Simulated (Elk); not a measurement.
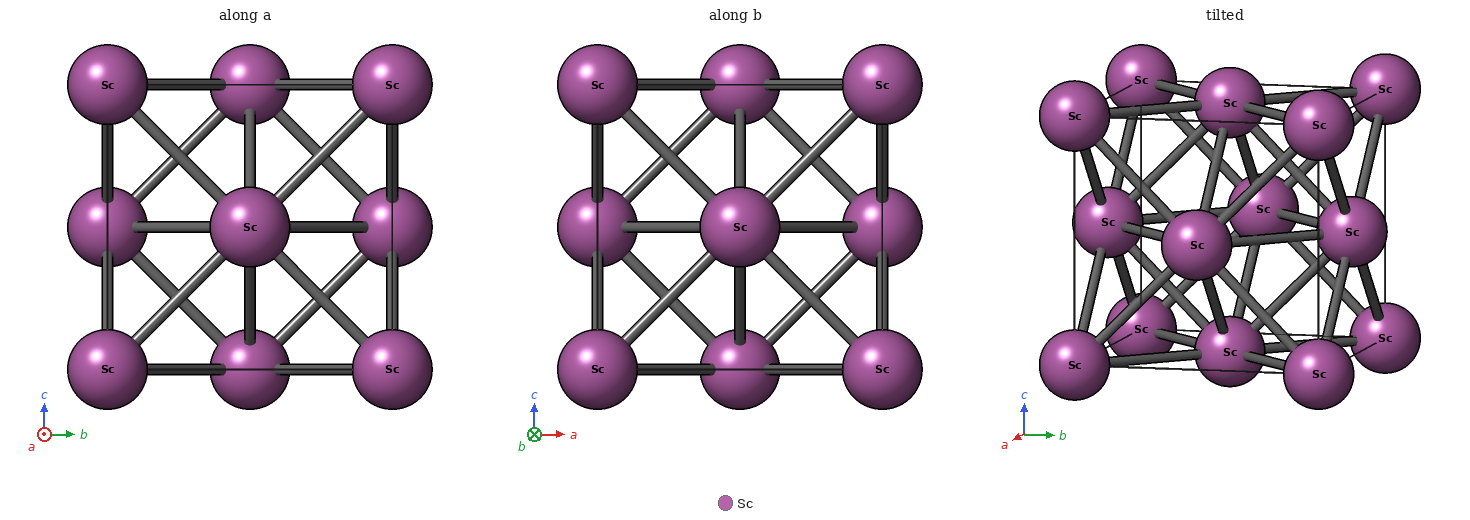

The image is a ball-and-stick drawing of a crystal, viewed along the a axis, along the b axis and slightly off an axis. The wireframe shows the drawn cell (a repeat of the simulation cell).

Size of the cell: a = 4.654 Å, b = 4.654 Å, c = 4.654 Å, α = 90.00°, β = 90.00°, γ = 91.15°.

How many atoms make up the cell?

4 (scandium), counting shared atoms by their share.

What extended units do the bonds make?

The bonds build a three-dimensional framework.

What structure would it have without the distortion?

Strictly the space group is Immm (No. 71, within 0.01 Å). It is a distorted form of a face-centred cubic structure, space group Fm-3m (No. 225) within 0.25 Å: face-centred cubic (Cu type).

The structure was taken from a structure listed in the Materials Project. The cell was then strained or its atoms displaced on purpose. Elk was used for an electronic-structure calculation on it.

Timing: the Elk run behind this needed 35 s on one thread (processor not recorded).
